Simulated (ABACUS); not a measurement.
**Energy of LaN along an even scaling of the cell**

System: LaN (P4/nmm, 4 atoms in the cell).
Method: Kohn-Sham DFT of a periodic cell, PBEsol, PseudoDojo NC SR 0.4.1 PBEsol standard, no spin polarisation (ABACUS 3.10.1).

The 7 runs differ only in the geometry, by an even scaling of the cell at fixed fractional positions. The structure derives from a Materials Project entry.

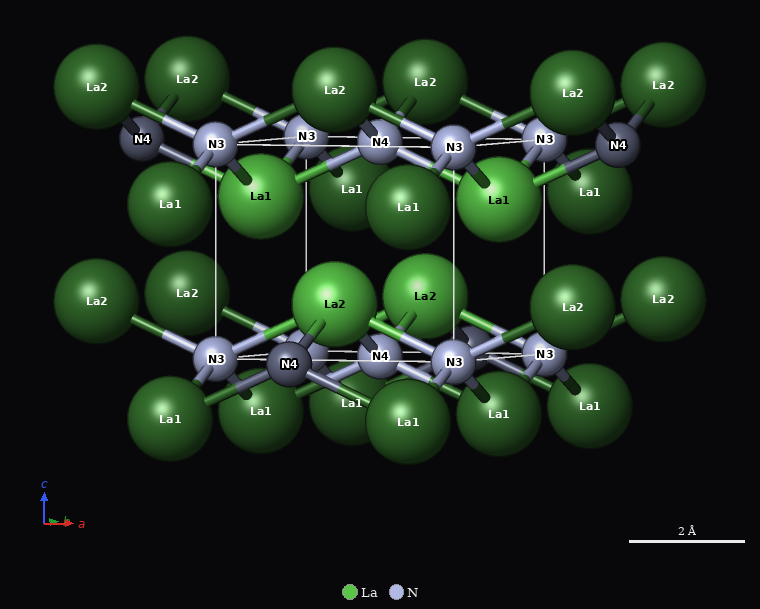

Figure 1. The structure of run 4 (ball-and-stick view of the cell of the calculation, seen at an oblique angle; neighbours outside the cell are drawn fainter; atoms are numbered from 1 in the order of the input). An atom can appear more than once, as a periodic image.

**Input file of run 4**
```
INPUT_PARAMETERS
suffix              LaN
calculation         scf
basis_type          pw
pseudo_dir          ./
symmetry            1
dft_functional      pbesol
ecutwfc             111
pseudo_rcut         7
nspin               1
nbands              20
ks_solver           dav
smearing_method     fd
smearing_sigma      0.00367493
scf_thr             1e-08
scf_nmax            100
mixing_type         broyden
mixing_beta         0.7
cal_force           1
cal_stress          1
kpar                4
```

**File STRU of run 4**
```
ATOMIC_SPECIES
La 138.9055 La.upf
N 14.0070 N.upf

LATTICE_CONSTANT
1.8897261246

LATTICE_VECTORS
4.4584850000 0.0000000000 0.0000000000
0.0000000000 4.4584850000 0.0000000000
0.0000000000 0.0000000000 3.7561090000

ATOMIC_POSITIONS
Direct

La
0.0
2
0.0000000000 0.5000000000 0.7385100000 1 1 1
0.5000000000 0.0000000000 0.2614900000 1 1 1

N
0.0
2
0.0000000000 0.0000000000 0.0000000000 1 1 1
0.5000000000 0.5000000000 0.0000000000 1 1 1
```

**File KPT of run 4**
```
K_POINTS
0
Gamma
6 6 7 0 0 0
```

Command:
```bash
OMP_NUM_THREADS=1 mpirun -np 4 abacus > log
```

Run 6 differs from it as follows:
```diff
-4.4584850000 0.0000000000 0.0000000000
-0.0000000000 4.4584850000 0.0000000000
-0.0000000000 0.0000000000 3.7561090000
+4.5171560045 0.0000000000 0.0000000000
+0.0000000000 4.5171560045 0.0000000000
+0.0000000000 0.0000000000 3.8055371551
```

**Results, with one run withheld**

| run | volume per atom (Å³) | free energy per atom, from the lowest run given (meV) | pressure (GPa) | gap on the mesh (eV) |
| --- | --- | --- | --- | --- |
| 1 | 17.546 | 3.30 | 2.73 | 1.63 |
| 2 | 17.919 | 0.00 | 0.13 | 1.63 |
| 3 | 18.293 | 2.47 | −2.22 | 1.64 |
| 4 | 18.666 | 10.13 | −4.34 | 1.64 |
| 5 | 19.039 | 22.47 | −6.24 | 1.60 |
| 6 | 19.413 | ? | ? | ? |
| 7 | 19.786 | 59.36 | −9.49 | 1.45 |

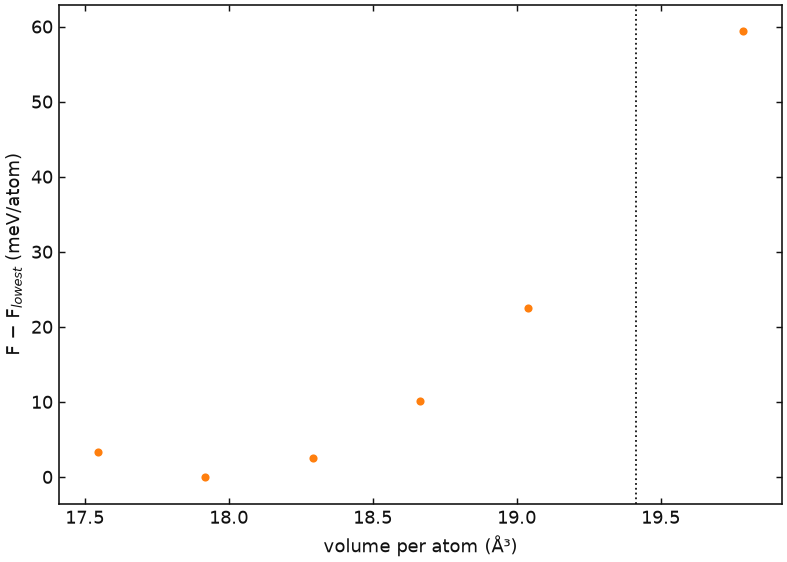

Figure 2. Free energy per atom of the runs given; the dotted line marks run 6.

Fit the runs given and predict run 6.

A cubic polynomial in V^(−2/3) (the Birch–Murnaghan form), fitted to the 6 runs given, misses them by at most 0.01 meV per atom. With x = V^(−2/3) − 0.14287 Å⁻², it reads F = 6.5031 − 4267.1 x + 6.9775e+05 x² + 2.644e+05 x³ (meV per atom). At run 6 it gives 39.04 meV per atom, and the run itself gives 39.02. The slope of the fit gives a pressure −dF/dV of −7.94 GPa there, and the run prints −7.95 GPa. The fit has its minimum at 17.940 Å³ per atom, where V d²F/dV² gives 118 GPa. Cell shape and fractional positions are held, so this is the stiffness under even scaling; the relaxed bulk modulus wasn't computed and can be far lower in a crystal of layers, chains or molecules like this one. The gap on the mesh lies between 1.45 eV (run 7) and 1.64 eV (run 4); run 6 has 1.52 eV. These are gaps of this functional on this mesh, which can miss the band edges; they aren't the measured gap.

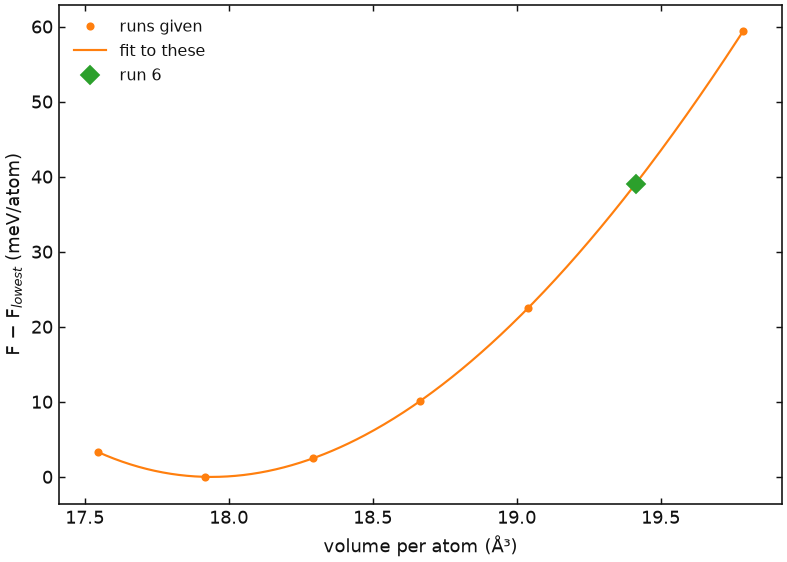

Figure 3. The fit and the withheld run.

**Some lines of the output (run 6)**
```
[...]
 E_Fermi        0.7262448928         9.8810686858
 E_Fermi        0.9386765647         12.7713498585
 E_Fermi        0.8784833659         11.9523793738
 E_Fermi        0.8821163515         12.0018086789
 E_Fermi        0.8867837559         12.0653119744
 E_Fermi        0.8863408211         12.0592855368
 E_Fermi        0.8861507667         12.0566997140
 E_Fermi        0.8861226640         12.0563173574
 E_KS(sigma->0) -182.1635120020      -2478.4617309191
 E_Fermi        0.8861375952         12.0565205064
 final etot is -2478.4617309 eV
 EFERMI = 12.056520506 eV
 TOTAL-PRESSURE: -79.545995 KBAR
 !FINAL_ETOT_IS -2478.4617309231744002 eV
```

Timing: 7 timed runs behind this (PBEsol equation of state; inputs of 4 atoms) took 82 s to 2 min of wall time each (median 1.7 min), on 4 MPI ranks of Intel Xeon Platinum 8488C (Sapphire Rapids). The hosts were shared with other jobs, which can slow a run.
